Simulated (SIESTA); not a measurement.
# A series of single points on SiO2

System: SiO2 (9 atoms in the cell).
Method: Kohn-Sham DFT of a periodic cell, PBE, PseudoDojo 0.4 standard, converted to PSML, no spin polarisation (SIESTA 5.4.2).

The 7 runs differ only in the geometry, by an even scaling of the cell at fixed fractional positions. The structure derives from a Materials Project entry.

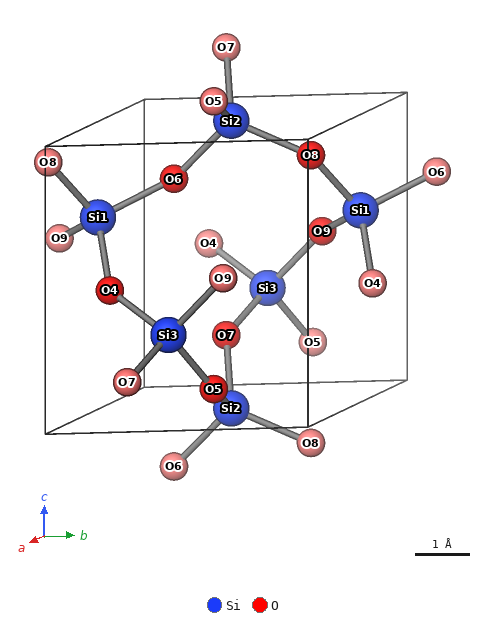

Figure 1. The structure of run 4 (ball-and-stick view of the cell of the calculation, seen slightly off an axis; neighbours outside the cell are drawn fainter; atoms are numbered from 1 in the order of the input). An atom can appear more than once, as a periodic image.

**Input of run 4**
```
SystemName                      SiO2
SystemLabel                     SiO2
NumberOfSpecies                 2
NumberOfAtoms                   9
%block ChemicalSpeciesLabel
  1  14 Si
  2   8 O
%endblock ChemicalSpeciesLabel

LatticeConstant                 1.0 Ang
%block LatticeVectors
     4.9165578074     0.0000000000     0.0000000000
    -2.4582789037     4.2578639604     0.0000000000
     0.0000000000     0.0000000000     5.4316252501
%endblock LatticeVectors
AtomicCoordinatesFormat         Fractional
%block AtomicCoordinatesAndAtomicSpecies
     0.4687982300     0.0000000000     0.6666666667  1  Si
     0.5312017700     0.5312017700     0.0000000000  1  Si
     0.0000000000     0.4687982300     0.3333333333  1  Si
     0.7314397900     0.1445383600     0.4521804000  2  O
     0.8554616400     0.5869014300     0.1188470667  2  O
     0.4130985700     0.2685602100     0.7855137333  2  O
     0.2685602100     0.4130985700     0.2144862667  2  O
     0.5869014300     0.8554616400     0.8811529333  2  O
     0.1445383600     0.7314397900     0.5478196000  2  O
%endblock AtomicCoordinatesAndAtomicSpecies

%block kgrid.MonkhorstPack
    6   0   0  0.0
    0   6   0  0.0
    0   0   5  0.0
%endblock kgrid.MonkhorstPack
XC.Functional                   GGA
XC.Authors                      PBE
PAO.BasisSize                   DZP
PAO.EnergyShift                 0.003 Ry
Mesh.Cutoff                     800 Ry
OccupationFunction              FD
ElectronicTemperature           0.05 eV
MaxSCFIterations                120
SCF.MustConverge                false
SCF.Mixer.Method                Pulay
SCF.Mixer.Weight                0.25
SCF.Mixer.History               8
SCF.DM.Tolerance                5.0e-05
SCF.H.Tolerance                 1.0e-03 eV
WriteForces                     true
Charge.Mulliken                 end
Charge.Hirshfeld                end
Charge.Voronoi                  end
SaveRho                         true
SaveElectrostaticPotential      true
```

Command:
```bash
siesta SiO2.fdf > SiO2.out 2>&1
```

Lattice vectors (Å) and fractional positions of run 4:
```
   4.916558    0.000000    0.000000
  -2.458279    4.257864    0.000000
   0.000000    0.000000    5.431625
Si  0.468798  0.000000  0.666667
Si  0.531202  0.531202  0.000000
Si -0.000000  0.468798  0.333333
O   0.731440  0.144538  0.452180
O   0.855462  0.586901  0.118847
O   0.413099  0.268560  0.785514
O   0.268560  0.413099  0.214486
O   0.586901  0.855462  0.881153
O   0.144538  0.731440  0.547820
```

Run 5 has the same physical settings and fractional positions; its lattice vectors (Å) are:
```
   4.949119    0.000000    0.000000
  -2.474559    4.286063    0.000000
   0.000000    0.000000    5.467597
```

**Results, with one run withheld**

| run | volume per atom (Å³) | free energy per atom, from the lowest run given (meV) | pressure (GPa) | gap on the mesh (eV) |
| --- | --- | --- | --- | --- |
| 1 | 11.876 | 80.46 | 21.64 | 6.53 |
| 2 | 12.129 | 50.46 | 16.51 | 6.37 |
| 3 | 12.381 | 28.15 | 11.88 | 6.20 |
| 4 | 12.634 | 12.69 | 7.72 | 6.03 |
| 5 | 12.887 | ? | ? | ? |
| 6 | 13.139 | 0.00 | 0.52 | 5.69 |
| 7 | 13.392 | 1.73 | −2.66 | 5.51 |

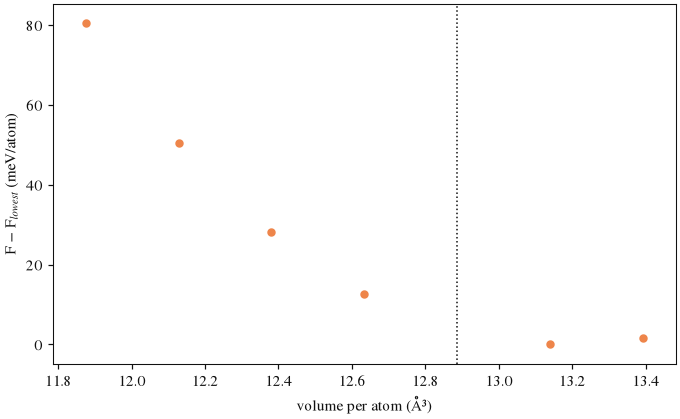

Figure 2. Free energy per atom of the runs given; the dotted line marks run 5.

What should run 5 give?

A cubic polynomial in V^(−2/3) (the Birch–Murnaghan form), fitted to the 6 runs given, misses them by at most 0.02 meV per atom. With x = V^(−2/3) − 0.18494 Å⁻², it reads F = 15.786 + 5547.1 x + 4.8494e+05 x² − 1.3285e+05 x³ (meV per atom). At run 5 it gives 3.48 meV per atom, and the run itself gives 3.52. The slope of the fit gives a pressure −dF/dV of 3.95 GPa there, and the run prints 3.99 GPa. The fit has its minimum at 13.179 Å³ per atom, where V d²F/dV² gives 169 GPa. Cell shape and fractional positions are held, so this is the stiffness under even scaling; the relaxed bulk modulus wasn't computed. The gap on the mesh goes, without turning, from 6.53 eV in run 1 to 5.51 eV in run 7; run 5 has 5.86 eV. These are gaps of this functional on this mesh, which can miss the band edges; they aren't the measured gap.

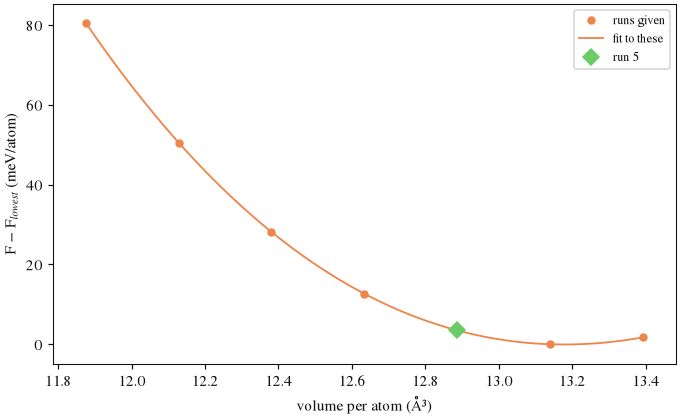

Figure 3. The fit and the withheld run.

**Some lines of the output (run 5)**
```
[...]
outcell: Cell volume (Ang**3)        :    115.9799
stepf: Fermi-Dirac step function
siesta: Etot    =     -3043.737259
siesta: FreeEng =     -3043.737259
        iscf     Eharris(eV)        E_KS(eV)     FreeEng(eV)     dDmax    Ef(eV) dHmax(eV)
siesta: E_KS(eV) =            -3053.7374
siesta: E_KS - E_eggbox =     -3053.7374
siesta: Etot    =     -3053.737368
siesta: FreeEng =     -3053.737368
siesta:         Fermi =      -5.406238
siesta: Cell volume =        115.979946 Ang**3
    Orbital volume contribution        =           5.121085 eV
```

Notes: Points of doubt noted for this run: mulliken charges of long orbitals. With a small basis of atomic orbitals these values can differ much from converged plane-wave results.

Time and hardware: 7 timed runs behind this (PBE single point; inputs of 9 atoms) needed 94 s to 1.9 min of wall time each (median 1.7 min), on one thread of Arm Neoverse V2. The hosts were shared, so the times are rough.
